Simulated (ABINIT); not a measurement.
## Optical-spectrum calculation, with input and output: CrN (part 1 of 2)

CrN (F-43m, 2 atoms in the cell), computed with Kohn-Sham DFT of a periodic cell, PBEsol, PseudoDojo NC SR PBEsol v0.4.1 standard, spin-polarised (ABINIT 10.8.3).

The structure derives from a Materials Project entry. The geometry was changed: volume scaled by 0.92.

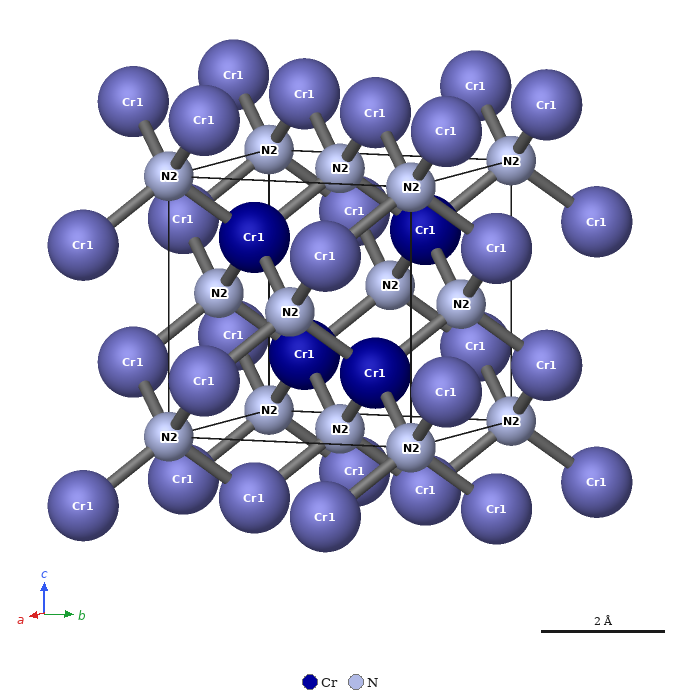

**Figure 1.** The structure (ball-and-stick view of the cell 4 times as large as that of the calculation, set on its symmetry axes, seen slightly off an axis; neighbours outside the cell are drawn fainter; atoms are numbered from 1 in the order of the input). An atom can appear more than once, as a periodic image. Near neighbours in the periodic cell (some may lie outside the picture): Cr has 4 N at 1.85 Å; N has 4 Cr at 1.85 Å.

**Summary**

| quantity | value |
| --- | --- |
| outcome | converged |
| space group (tolerance 0.01 Å) | F-43m (216) |
| electrons treated | 19 |
| free energy | −2701.7311 eV |
| Fermi energy | 10.650 eV |
| net moment of the cell | 1.43 μB |
| pressure | 8.55 GPa |
| largest force (length of the vector) | under 0.001 eV/Å |
| hardware | 1 thread of Arm Neoverse V1, 112 GiB of memory available, shared host |
| wall time | 4 min |
| peak memory | 1.4 GiB |

**Notes**

Settings noted for this run: width set to 0.272 (from 0.05); npulayit set to 2. The settings depart from the standard set-up of this series, which can bear on the numbers. Points of doubt noted for this run: libxc opposed gradients; no intraband term.

**Input file**
```
# Datasets
ndtset 3

# Pseudopotentials
pp_dirpath "./"
pseudos "Cr.upf, N.upf"

# Structure
acell 3*1.0
rprim
     0.0000000000     4.0431777482     4.0431777482
     4.0431777482     0.0000000000     4.0431777482
     4.0431777482     4.0431777482     0.0000000000
ntypat 2
znucl 24 7
natom 2
typat 1 2
chkprim 0
chksymtnons 0
tolsym 1.0e-6
xred
            3/4            3/4            3/4
            0.0            0.0            0.0

# Plane-wave basis
ecut 43.0

# k points
ngkpt 6 6 6
nshiftk 4
shiftk
     0.5000000000     0.5000000000     0.5000000000
     0.5000000000     0.0000000000     0.0000000000
     0.0000000000     0.5000000000     0.0000000000
     0.0000000000     0.0000000000     0.5000000000
istwfk *1

# Exchange and correlation
ixc -116133

# Bands and occupations
occopt 3
tsmear 0.272 eV

# Spin
nsppol 2
spinat
     0.0000000000     0.0000000000     3.0000000000
     0.0000000000     0.0000000000     0.0000000000

# SCF cycle
nstep 80
npulayit 2

# Output
iomode 3
prteig 0
prtebands 0

# Dataset 1: ground state
nband1 15
tolvrs1 1.0e-12
prtden1 1
prtwf1 0
kptopt1 1

# Dataset 2: empty bands at fixed density
iscf2 -3
getden2 1
nband2 26
nbdbuf2 4
tolwfr2 1.0e-12
nstep2 120
prtden2 0
kptopt2 1

# Dataset 3: wave functions and velocity matrix elements in the full zone
optdriver3 8
wfk_task3 "wfk_optics_fullbz"
getwfk3 2
nband3 22
kptopt3 1
prtevk3 1
inclvkb3 2
```

**File optic.abi**
```
&FILES
 ddkfile_1 = 'runo_DS3_1_EVK.nc',
 ddkfile_2 = 'runo_DS3_2_EVK.nc',
 ddkfile_3 = 'runo_DS3_3_EVK.nc',
 wfkfile = 'runo_DS3_WFK.nc'
/
&PARAMETERS
 broadening = 0.007350,
 domega = 0.002,
 maxomega = 0.8,
 scissor = 0.000000,
 tolerance = 0.002
/
&COMPUTATIONS
 num_lin_comp = 1,
 lin_comp = 11,
 num_nonlin_comp = 0
/
```

Run as:
```bash
abinit run.abi > log 2>&1
optic optic.abi > optic.log 2>&1
```

**The program's output**
```
.Version 10.8.3 of ABINIT
 DATASET    1 : space group F-4 3 m (#216); Bravais cF (face-center cubic)
================================================================================
 Values of the parameters that define the memory need for DATASET  1.
     intxc =       0    ionmov =       0      iscf =       7    lmnmax =       6
     lnmax =       6     mgfft =      36  mpssoang =       3    mqgrid =    3001
     natom =       2  nloc_mem =       1    nspden =       2   nspinor =       1
    nsppol =       2      nsym =      24    n1xccc =    2501    ntypat =       2
    occopt =       3   xclevel =       2
       mpw =        1810          nfft =       46656          nkpt =          28
================================================================================
================================================================================

 DATASET    2 : space group F-4 3 m (#216); Bravais cF (face-center cubic)
================================================================================
 Values of the parameters that define the memory need for DATASET  2.
     intxc =       0    ionmov =       0      iscf =      -3    lmnmax =       6
     lnmax =       6     mgfft =      36  mpssoang =       3    mqgrid =    3001
     natom =       2  nloc_mem =       1    nspden =       2   nspinor =       1
    nsppol =       2      nsym =      24    n1xccc =    2501    ntypat =       2
    occopt =       3   xclevel =       2
       mpw =        1810          nfft =       46656          nkpt =          28
================================================================================
================================================================================

 DATASET    3 : space group F-4 3 m (#216); Bravais cF (face-center cubic)
================================================================================
 Values of the parameters that define the memory need for DATASET  3.
     intxc =       0    ionmov =       0      iscf =       7    lmnmax =       6
     lnmax =       6     mgfft =      36  mpssoang =       3    mqgrid =    3001
     natom =       2  nloc_mem =       1    nspden =       2   nspinor =       1
    nsppol =       2      nsym =      24    n1xccc =    2501    ntypat =       2
    occopt =       3   xclevel =       2
       mpw =        1810          nfft =       46656          nkpt =          28
================================================================================
================================================================================

--------------------------------------------------------------------------------
------------- Echo of variables that govern the present computation ------------
--------------------------------------------------------------------------------
 -outvars: echo values of preprocessed input variables --------
            acell      1.0000000000E+00  1.0000000000E+00  1.0000000000E+00 Bohr
              amu      5.19961000E+01  1.40067400E+01
          chkprim           0
      chksymtnons           0
             ecut      4.30000000E+01 Hartree
           getden1          0
           getden2          1
           getden3          0
           getwfk1          0
           getwfk2          0
           getwfk3          2
             iscf1          7
             iscf2         -3
             iscf3          7
              ixc     -116133
           jdtset        1    2    3
         kptrlatt        6   -6    6     -6    6    6     -6   -6    6
          kptrlen      4.85181330E+01
            natom           2
            nband1         15
            nband2         26
            nband3         22
           nbdbuf1          0
           nbdbuf2          4
           nbdbuf3          0
           ndtset           3
            ngfft          36      36      36
             nkpt          28
         npulayit           2
           nspden           2
           nsppol           2
            nstep1         80
            nstep2        120
            nstep3         80
             nsym          24
           ntypat           2
           occopt           3
        optdriver1          0
        optdriver2          0
        optdriver3          8
           prtden1          1
           prtden2          0
           prtden3          1
        prtebands           0
           prteig           0
           prtevk1          0
           prtevk2          0
           prtevk3          1
            prtwf1          0
            prtwf2          1
            prtwf3          1
            rprim      0.0000000000E+00  4.0431777482E+00  4.0431777482E+00
                       4.0431777482E+00  0.0000000000E+00  4.0431777482E+00
                       4.0431777482E+00  4.0431777482E+00  0.0000000000E+00
           shiftk      5.00000000E-01  5.00000000E-01  5.00000000E-01
          spgroup         216
           spinat      0.0000000000E+00  0.0000000000E+00  3.0000000000E+00
                       0.0000000000E+00  0.0000000000E+00  0.0000000000E+00
           tolsym      1.00000000E-06
           tolvrs1     1.00000000E-12
           tolvrs2     0.00000000E+00
           tolvrs3     0.00000000E+00
           tolwfr1     0.00000000E+00
           tolwfr2     1.00000000E-12
           tolwfr3     0.00000000E+00
           tsmear      9.99581563E-03 Hartree
            typat      1  2
         wfk_task1          0
         wfk_task2          0
         wfk_task3          7
           xangst      3.2093362838E+00  3.2093362838E+00  3.2093362838E+00
                       0.0000000000E+00  0.0000000000E+00  0.0000000000E+00
            xcart      6.0647666223E+00  6.0647666223E+00  6.0647666223E+00
                       0.0000000000E+00  0.0000000000E+00  0.0000000000E+00
             xred      7.5000000000E-01  7.5000000000E-01  7.5000000000E-01
                       0.0000000000E+00  0.0000000000E+00  0.0000000000E+00
            znucl       24.00000    7.00000

================================================================================

 chkinp: Checking input parameters for consistency, jdtset=   1.

 chkinp: Checking input parameters for consistency, jdtset=   2.

 chkinp: Checking input parameters for consistency, jdtset=   3.

================================================================================
== DATASET  1 ==================================================================

--- !DatasetInfo
iteration_state: {dtset: 1, }
dimensions: {natom: 2, nkpt: 28, mband: 15, nsppol: 2, nspinor: 1, nspden: 2, mpw: 1810, }
cutoff_energies: {ecut:  43.0, pawecutdg:  -1.0, }
electrons: {nelect:   1.90000000E+01, charge:   0.00000000E+00, occopt:   3.00000000E+00, tsmear:   9.99581563E-03, }
meta: {optdriver: 0, ionmov: 0, optcell: 0, iscf: 7, paral_kgb: 0, }
...

 Real(R)+Recip(G) space primitive vectors, cartesian coordinates (Bohr,Bohr^-1):
 R(1)=  0.0000000  4.0431777  4.0431777  G(1)= -0.1236651  0.1236651  0.1236651
 R(2)=  4.0431777  0.0000000  4.0431777  G(2)=  0.1236651 -0.1236651  0.1236651
 R(3)=  4.0431777  4.0431777  0.0000000  G(3)=  0.1236651  0.1236651 -0.1236651
 Unit cell volume ucvol=  1.3218997E+02 bohr^3
 Angles (23,13,12)=  6.00000000E+01  6.00000000E+01  6.00000000E+01 degrees

 getcut: wavevector=  0.0000  0.0000  0.0000  ngfft=  36  36  36
         ecut(hartree)=     43.000   => boxcut(ratio)=   2.13287

--- Pseudopotential description ------------------------------------------------
- pspini: atom type   1  psp file is ./Cr.upf
  24.00000  14.00000  180301                  znucl, zion, pspdat
12 -116133 2 -1 1638                          pspcod,pspxc,lmax,lloc,mmax
     nproj     2     2     2

- pspini: atom type   2  psp file is ./N.upf
   7.00000   5.00000  180301                  znucl, zion, pspdat
12 -116133 1 -1 1058                          pspcod,pspxc,lmax,lloc,mmax
     nproj     2     2     0

   4.27841723E+02                                ecore*ucvol(ha*bohr**3)
--------------------------------------------------------------------------------

================================================================================

--- !BeginCycle
iteration_state: {dtset: 1, }
solver: {iscf: 7, nstep: 80, nline: 4, wfoptalg: 0, }
tolerances: {tolvrs: 1.00E-12, }
...

     iter   Etot(hartree)      deltaE(h)  residm     vres2   difmagsph maxmagsph
 ETOT  1  -98.651848437699    -9.865E+01 2.697E-01 5.559E+03 1.441E+00 1.441E+00
 ETOT  2  -94.061108880676     4.591E+00 4.986E-02 4.535E+04 6.104E-01 8.306E-01
 ETOT  3  -99.249499999124    -5.188E+00 4.914E-02 3.539E+02 4.767E-01 1.307E+00
 ETOT  4  -99.275605154225    -2.611E-02 1.684E-03 1.067E+02 1.118E-02 1.315E+00
 ETOT  5  -99.286447159241    -1.084E-02 2.918E-04 3.210E+00 1.685E-02 1.332E+00
 ETOT  6  -99.285540483117     9.067E-04 6.874E-05 1.176E+01 8.432E-03 1.340E+00
 ETOT  7  -99.286777014617    -1.237E-03 2.890E-05 1.053E-02 5.108E-03 1.345E+00
 ETOT  8  -99.286782357382    -5.343E-06 5.438E-07 3.752E-03 1.255E-02 1.358E+00
 ETOT  9  -99.286783426326    -1.069E-06 7.442E-08 2.942E-03 3.678E-03 1.361E+00
 ETOT 10  -99.286785683204    -2.257E-06 3.743E-08 5.799E-04 1.022E-02 1.372E+00
 ETOT 11  -99.286786491277    -8.081E-07 3.767E-08 1.060E-04 9.025E-03 1.381E+00
 ETOT 12  -99.286786537936    -4.666E-08 2.603E-09 2.357E-05 1.450E-03 1.382E+00
 ETOT 13  -99.286786550523    -1.259E-08 8.897E-10 5.971E-06 1.445E-03 1.384E+00
 ETOT 14  -99.286786551121    -5.984E-10 1.145E-10 6.641E-07 1.584E-04 1.384E+00
 ETOT 15  -99.286786551533    -4.117E-10 1.531E-11 4.256E-07 1.129E-04 1.384E+00
 ETOT 16  -99.286786551582    -4.840E-11 5.245E-12 3.448E-07 1.552E-05 1.384E+00
 ETOT 17  -99.286786551746    -1.643E-10 3.659E-12 4.428E-08 7.955E-05 1.384E+00
 ETOT 18  -99.286786551798    -5.177E-11 1.085E-12 2.194E-08 5.331E-05 1.384E+00
 ETOT 19  -99.286786551816    -1.857E-11 9.574E-13 3.537E-09 4.363E-05 1.383E+00
 ETOT 20  -99.286786551815     1.407E-12 2.377E-13 1.063E-08 1.434E-05 1.383E+00
 ETOT 21  -99.286786551817    -1.833E-12 1.063E-13 7.708E-10 1.056E-05 1.383E+00
 ETOT 22  -99.286786551816     1.066E-12 6.829E-15 7.525E-11 2.248E-06 1.383E+00
 ETOT 23  -99.286786551816    -9.095E-13 1.131E-15 2.381E-11 5.242E-07 1.383E+00
 ETOT 24  -99.286786551816     6.679E-13 6.229E-16 2.150E-11 4.538E-07 1.383E+00
 ETOT 25  -99.286786551816     1.421E-13 2.894E-16 7.057E-11 2.406E-08 1.383E+00
 ETOT 26  -99.286786551815     2.558E-13 1.227E-16 7.566E-13 6.331E-08 1.383E+00

 At SCF step   26       vres2   =  7.57E-13 < tolvrs=  1.00E-12 =>converged.

 Cartesian components of stress tensor (hartree/bohr^3)
  sigma(1 1)= -2.90582732E-04  sigma(3 2)=  0.00000000E+00
  sigma(2 2)= -2.90582732E-04  sigma(3 1)=  0.00000000E+00
  sigma(3 3)= -2.90582732E-04  sigma(2 1)=  0.00000000E+00
```
